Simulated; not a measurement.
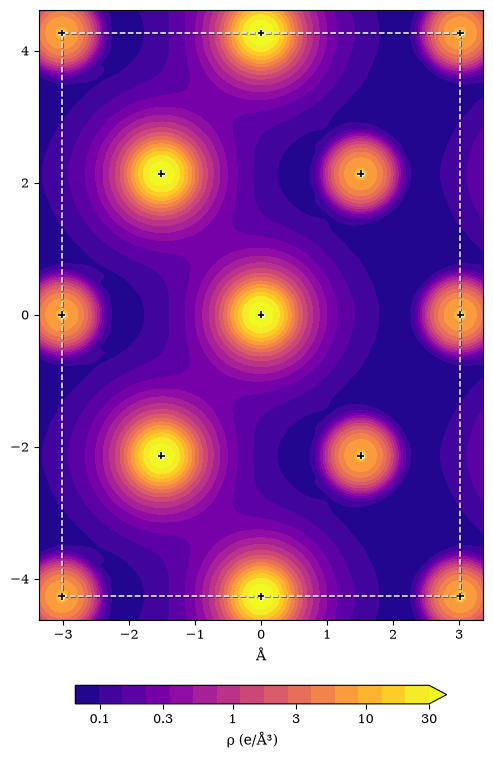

The valence charge density (pseudo) on a plane through atoms (crosses mark nuclei in the plane).

These are results of DFT PBE, scalar-relativistic, plane waves, PAW, not measurements.

Candidates:
A. Al₂Pt, a = 5.70 Å, b = 5.70 Å, c = 5.70 Å, α = 90.00°, β = 90.00°, γ = 90.00°. Space group Fm-3m; changed on purpose from its base cell (volume × 0.88); computed pressure about 22 GPa in this cell.
B. LiZn, a = 6.03 Å, b = 6.03 Å, c = 6.03 Å, α = 90.00°, β = 90.00°, γ = 90.00°. Space group Fd-3m; changed on purpose from its base cell (volume × 0.94); computed pressure about 3 GPa in this cell.
C. Ga₃Ni₅, a = 6.72 Å, b = 7.53 Å, c = 3.77 Å, α = 90.00°, β = 90.00°, γ = 90.00°. Space group Cmmm; not relaxed (largest force 0.6 eV/Å); computed without spin polarisation.

### Which system is this?

Candidate B: LiZn on the (011) plane of the conventional cell, which holds Li and Zn. Li–Li (2.61 Å): ρ is about 0.07 e/Å³ halfway. Li–Zn (2.61 Å): ρ at the midpoint is about 0.16 e/Å³.

Cost: 3 timed runs behind this (PBE single point; inputs of 3 to 8 atoms) took 4 s to 1.9 min of wall time each, on 1 to 2 threads of AMD EPYC 7571 or AMD EPYC 7R43 (Zen 3). The hosts were shared, so the times are rough. The program was a development build.
